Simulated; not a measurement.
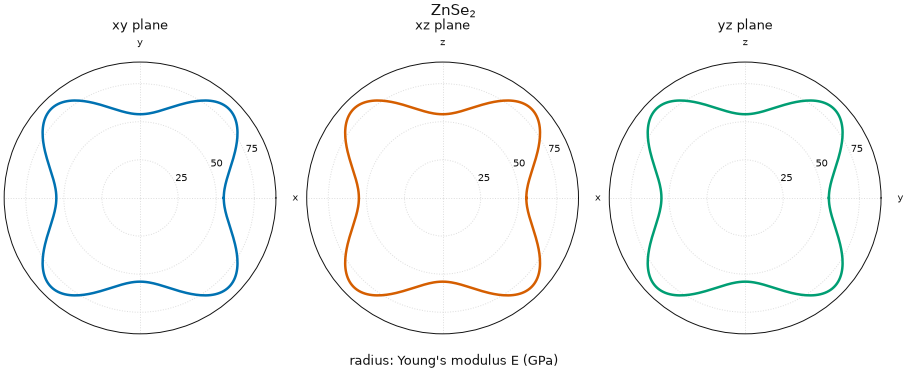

How it was computed, with an electronic-structure code: elastic stress-strain coefficients at zero temperature from small strains of the given cell, Voigt order xx yy zz yz xz xy, Cartesian axes of the cell vectors; plane waves with PAW datasets, Γ-centred k mesh. Level: PBEsol, no spin polarisation.

| setting | value |
| --- | --- |
| wave cutoff | 420 eV |
| k mesh | 4×4×4 |
| occupations | fixed |
| ions | relaxed |
| strain amplitude | 0.002 |

Structure:
```xyz
12
Lattice="6.2388 0.0000 0.0000 0.0000 6.2388 0.0000 0.0000 0.0000 6.2388" Properties=species:S:1:pos:R:3 pbc="T T T"
Zn    3.1194    3.1194    0.0000
Zn    3.1194    0.0000    3.1194
Zn    0.0000    3.1194    3.1194
Zn    0.0000    0.0000    0.0000
Se    0.6861    5.5528    2.4334
Se    5.5528    2.4334    0.6861
Se    2.4334    0.6861    5.5528
Se    3.8055    3.8055    3.8055
Se    5.5528    0.6861    3.8055
Se    0.6861    3.8055    5.5528
Se    3.8055    5.5528    0.6861
Se    2.4334    2.4334    2.4334
```

Figure. Young's modulus as a function of direction in the xy, xz and yz planes for ZnSe₂, space group Pa-3 (No. 205).

Over all directions E runs from 55 to 99 GPa, a ratio of 1.81. E is 55 GPa along x, y and z alike, and 99 GPa along the body diagonal x + y + z. The Hill averages are K = 68 GPa and G = 30 GPa, Poisson's ratio 0.31; K/G = 2.28.

Timing: the PBEsol elastic-constant run behind this (12 atoms in its input) needed 3.7 min of wall time on 4 threads of Arm Neoverse V2, with a peak memory of 1.3 GiB. The command was `dft run input.yaml --threads 4 --pin off --max-ram 12288MiB --backend cpu --events-out ev --progress --plain --runs-dir out`. The host was shared, and the program was a development build.
